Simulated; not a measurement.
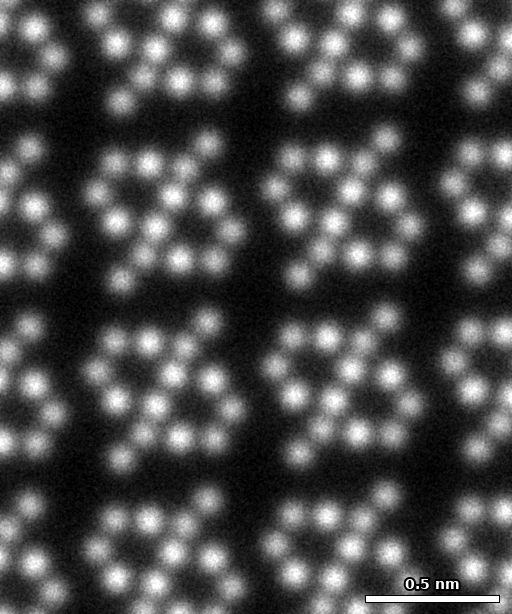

HAADF-like image of Mo3Se4. Simulated incoherent Z contrast: every atom adds Z^1.6 spread by a probe of 0.81 Å full width; channelling and multiple scattering are left out. The probe carries 25 % of its weight in a tail 2.5 times as wide. The display is stretched by a gamma of 0.8; percentages refer to the linear signal. Shot noise was added.

> What two-dimensional lattice does the image show, and how large is its cell?

The pattern repeats on an oblique net of 6.8 × 6.8 Å with an angle of 92°.

> What is the plane group of the image?

p2: twofold rotation points, no mirror or glide lines.

> How many columns does the smallest repeating cell hold, and how many levels of brightness?

14 columns in the primitive cell of 45.7 Å², with 2 levels of brightness (about 100, 70 % of the brightest, counted from the darkest point).

The crystal is Mo$_{3}$Se$_{4}$ (R-3, No. 148) seen along [211]. Structure: the end point of a relaxation with DFT PBE, scalar-relativistic, plane waves, PAW.

The PBE cell relaxation behind this (14 atoms in its input) took 3.8 min of wall time on 4 threads of Arm Neoverse V2, with a peak memory of 1.7 GiB. The host was shared with other jobs. The program was a development build.
